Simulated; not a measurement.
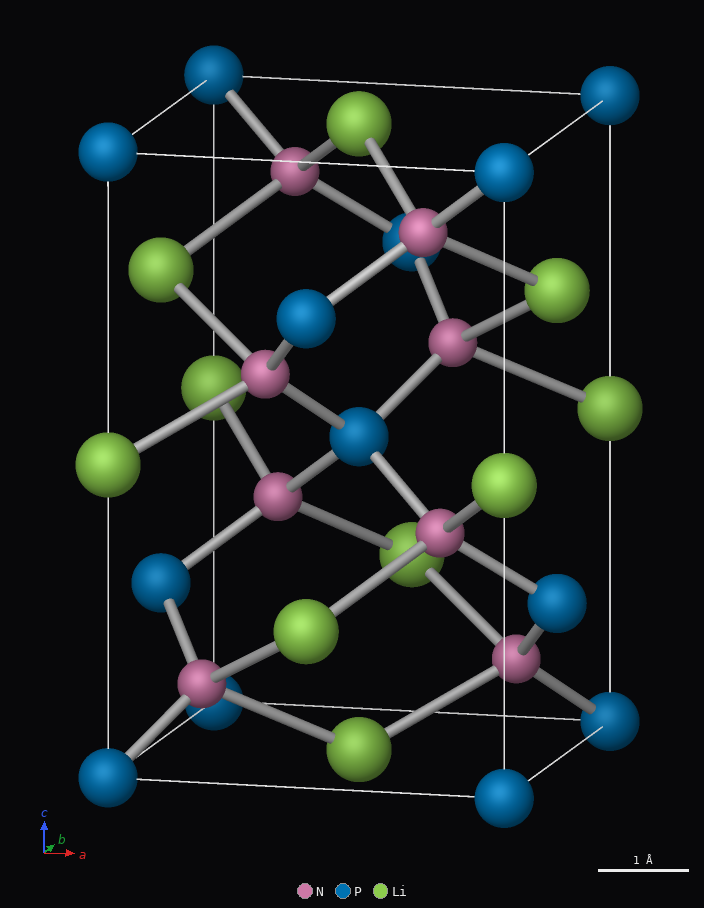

View slightly off an axis, drawn as a ball-and-stick model. The edges of the conventional unit cell are marked. Cell: a = 4.58 Å, b = 4.58 Å, c = 7.13 Å, α = 90.00°, β = 90.00°, γ = 90.00°.

Note that this is a structure as deposited in the Crystallography Open Database, scaled to 100.3 % of the listed volume, and that it hasn't been relaxed. A calculation with the program used it as input.

Notes on the structure:

Answer. Formula: LiPN2. The symmetry is that of I-42d (No. 122), on a body-centred tetragonal lattice. This arrangement goes by the name chalcopyrite. Atoms per cell: 16 (4 Li, 4 P, 8 N). Around each N lie two P and two Li (about 1.6 Å to P, 2.1 Å to Li). P is linked to four N in a tetrahedral arrangement at about 1.6 Å. Each Li has four N at about 2.1 Å. The bonds build a three-dimensional framework.

The calculation used DFT, PAW plane waves, PBE, with wavefunction cutoff 420 eV, k-points about 0.25 Å⁻¹ apart, Fermi-Dirac smearing of 0.1 eV, no spin polarisation.

Metal or not?

Answer. An insulator at this level, with a gap of 3.87 eV on the k-mesh.

What charge does Bader's analysis assign to each element?

Answer. Li +0.88 e; P +3.46 e; N -2.17 e.

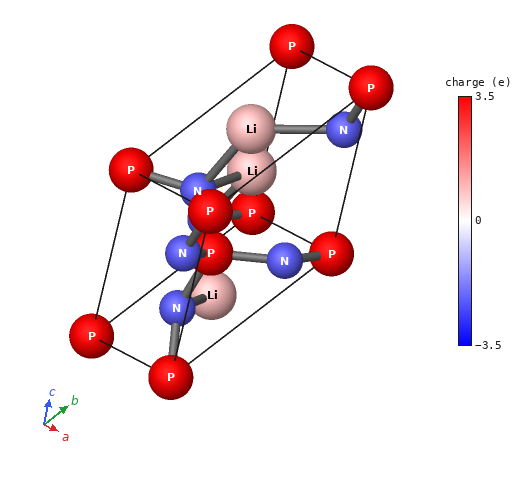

The atoms coloured by those charges. The run's cell of 8 atoms is drawn, so axes and origin can differ from the first picture.

Is the structure relaxed at this level of theory?

Answer. No. The largest force is 0.07 eV/Å, on N. The pressure is 3.0 GPa, so the cell would expand. The stress isn't hydrostatic: its largest component is 4.6 GPa in size.

Timing: the run behind this (8 atoms in its input) took 1.8 min on one thread (processor not recorded). The program was a development build.
